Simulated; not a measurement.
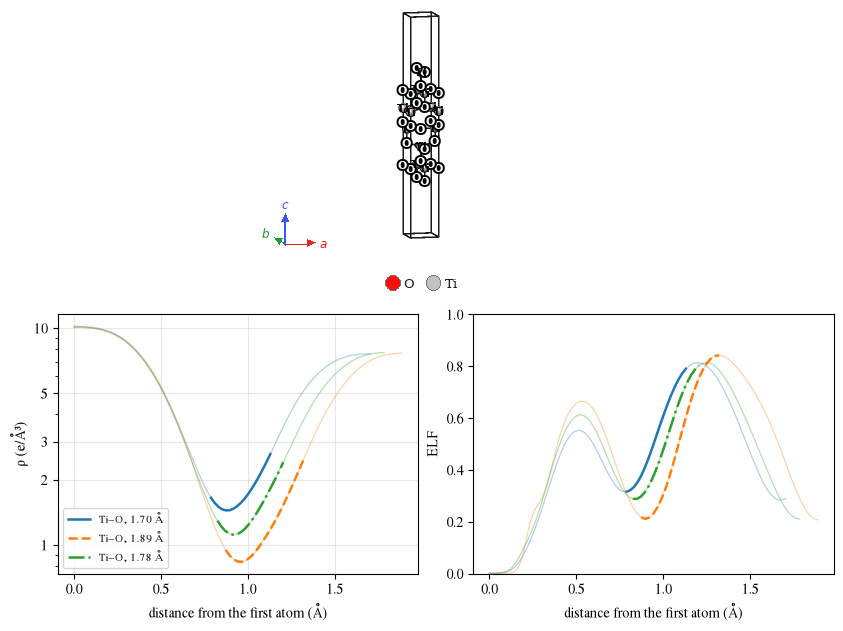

Figure 1: TiO₂ (slab). Valence charge density (pseudo) and electron localisation function along straight lines between neighbouring atoms. Thin, pale parts lie inside the atomic spheres. The structure is drawn too.

Computed without spin polarisation.

All numbers below come from an electronic-structure code, DFT PBEsol, scalar-relativistic, plane waves, PAW.

Core electrons are frozen (PAW), and the valence fields are smoothed inside the atomic spheres.

Input

```
crystal:
  lattice:
    - [3.7706690424, 0.0, 0.0]
    - [0.0, 3.7706690424, 0.0]
    - [0.0, 0.0, 28.9149261691]
  atoms:
    - { symbol: O, position: [0.5, 0.0, 0.2593816064] }
    - { symbol: O, position: [0.0, 0.0, 0.3139357865] }
    - { symbol: Ti, position: [0.5, 0.0, 0.3279277598] }
    - { symbol: O, position: [0.5, 0.5, 0.3419197332] }
    - { symbol: O, position: [0.5, 0.0, 0.3964739132] }
    - { symbol: Ti, position: [0.5, 0.5, 0.4104658866] }
    - { symbol: O, position: [0.0, 0.5, 0.4244578599] }
    - { symbol: O, position: [0.5, 0.5, 0.4790120399] }
    - { symbol: Ti, position: [0.0, 0.5, 0.4930040133] }
    - { symbol: O, position: [0.0, 0.0, 0.5069959867] }
    - { symbol: O, position: [0.0, 0.5, 0.5615501667] }
    - { symbol: Ti, position: [0.0, 0.0, 0.5755421401] }
    - { symbol: O, position: [0.5, 0.0, 0.5895341134] }
    - { symbol: O, position: [0.0, 0.0, 0.6440882934] }
    - { symbol: Ti, position: [0.5, 0.0, 0.6580802668] }
    - { symbol: O, position: [0.5, 0.5, 0.6720722402] }
    - { symbol: O, position: [0.5, 0.0, 0.7266264202] }
    - { symbol: Ti, position: [0.5, 0.5, 0.7406183936] }
basis:
  ecutwfc: 420
kpoints:
  mp_grid: { grid: [7, 7, 1] }
hamiltonian:
  xc: pbesol
scf:
  occupations: { method: gaussian, width: 0.05 }
output:
  forces: true
  eigenvalues: true
  write_density: true
  write_potential: true
  elf: true
  volumetric_format: npy
relax:
  adjacent_minimum: "off"
  f_tol: 0.02
  max_steps: 60
efield:
  axis: 3
  dipole_correction: true
  ramp_width: 0.04
```

Command:

```sh
dft run input.yaml --threads 2 --pin off --max-ram 5120MiB --backend cpu --events-out ev --progress --plain --runs-dir out
```

The fields are those of the run's last geometry, not of the input's.

What can be read from the curves?

Answer. Ti–O (1.70 Å): ρ at the midpoint is about 1.5 e/Å³; the ELF peaks at about 0.80 in the valence shell of O, 0.5 Å from its nucleus, and is about 0.35 at the midpoint.
Ti–O (1.89 Å): the density is about 0.84 e/Å³ at the midpoint; the ELF peaks at about 0.85 in the valence shell of O, 0.6 Å from its nucleus, and is about 0.25 at the midpoint: no shared electron pair shows on this line.
Ti–O (1.78 Å): the density is about 1.1 e/Å³ at the midpoint; the ELF peaks at about 0.80 in the valence shell of O, 0.5 Å from its nucleus, and is about 0.30 at the midpoint.

Timing: a run of the PBEsol relaxation behind this (18 atoms in its input) needed 14 min (wall time) on 2 threads of Arm Neoverse V1, with a peak memory of 1 GiB. The host was shared, and the program was a development build.
